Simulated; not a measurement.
Consider WS₂.

```
W S
1.0
     3.14608    0.00000    0.00000
    -1.57304    2.72459    0.00000
     0.00000    0.00000   12.70460
W S
2 4
Direct
  0.33333 0.66667 0.25000
  0.66667 0.33333 0.75000
  0.33333 0.66667 0.62660
  0.66667 0.33333 0.12660
  0.33333 0.66667 0.87340
  0.66667 0.33333 0.37340
```

Space group P6₃/mmc; a cell that goes back to a database of computed crystals (as listed there, or changed since), not necessarily the ambient phase.

Method: DFT PBEsol, scalar-relativistic, plane waves, PAW.

What can the converged valence pseudo-density and electron localisation function tell about the bonding?

W–S (2.40 Å): the density is about 0.64 e/Å³ at the midpoint; the ELF peaks at about 0.85 in the valence shell of S, 0.8 Å from its nucleus, and is about 0.50 at the midpoint.

Metal or insulator at this level of theory?

It is gapped, with a Kohn–Sham gap of 1.1 eV at the computed k-points (the band edges may lie off the mesh, which would make the gap smaller).

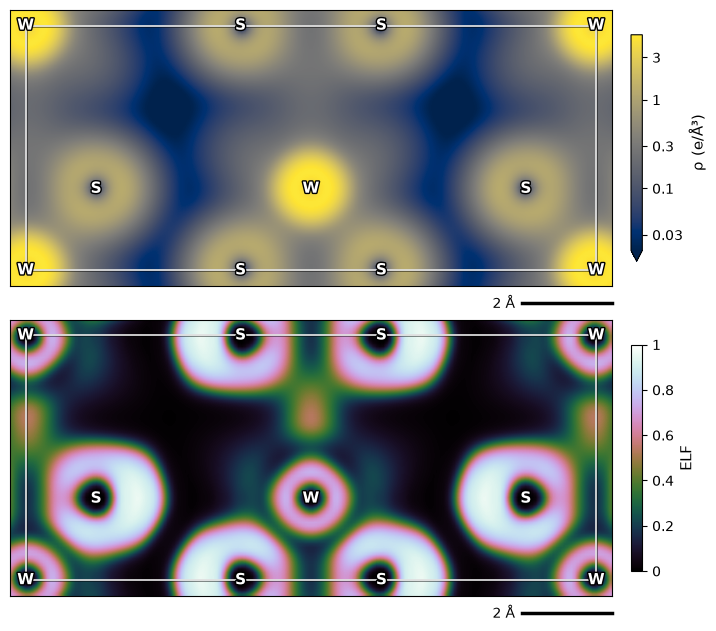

Computed valence pseudo-density and electron localisation function on the (110) plane of the conventional cell, in this order. 

In a PAW calculation such maps are meaningful between the atoms, not at the nuclei.

Timing: a run of the PBEsol cell relaxation behind this (6 atoms in its input) took 38 s on one thread of AMD EPYC 7R43 (Zen 3), with a peak memory of 0.47 GiB. Launch command: `dft run input.yaml --threads 1 --pin off --max-ram 2560MiB --backend cpu --events-out ev --progress --plain --runs-dir out`. The host was shared, and the program was a development build.
